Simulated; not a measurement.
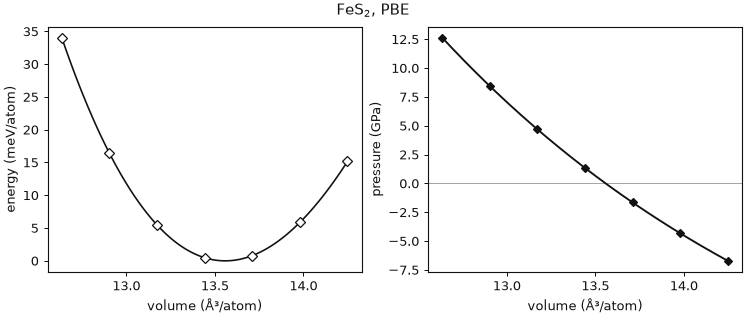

Calculation: all-electron LAPW DFT, collinear spins; energies at scaled volumes of the given cell, shape and fractions fixed, counted from the fit's minimum, third-order Birch-Murnaghan fit. Level: PBE, collinear spin.

```json
{"setting": "k mesh", "value": "6×5×8"}
{"setting": "occupations", "value": "Fermi–Dirac"}
{"setting": "smearing width", "value": "0.05 eV"}
{"setting": "potentials", "value": "all electron LAPW, scalar relativistic"}
{"setting": "program settings", "value": "basis error eV/atom 0.001"}
```

Cell as given: a = 4.440 Å, b = 5.390 Å, c = 3.370 Å, α = 90.00°, β = 90.00°, γ = 90.00°; 6 atoms.

Figure. Energy and pressure against volume for FeS₂, space group Pnnm (No. 58).

A third-order Birch–Murnaghan fit gives V0 = 13.56 Å³/atom, B0 = 152 GPa and B′ = 4.7. The energy is 34.02 meV/atom at volume 12.64 Å³/atom and 15.17 meV/atom at 14.25 Å³/atom; the lowest computed point is at volume 13.44 Å³/atom (0.48 meV/atom), and no other minimum shows. The pressure falls from 12.64 GPa at volume 12.64 Å³/atom to −6.71 GPa at 14.25 Å³/atom, and changes sign near 13.56 Å³/atom.

Note: the program warns: seeded moment not kept; shape and atomic fractions are frozen while scaling, which makes layered, chain and framework solids too stiff.

The PBE equation of state behind this (6 atoms in its input) took 6.4 min on 4 threads of AMD EPYC 7R13 (Zen 3). The host was shared with other jobs. The program was a development build.
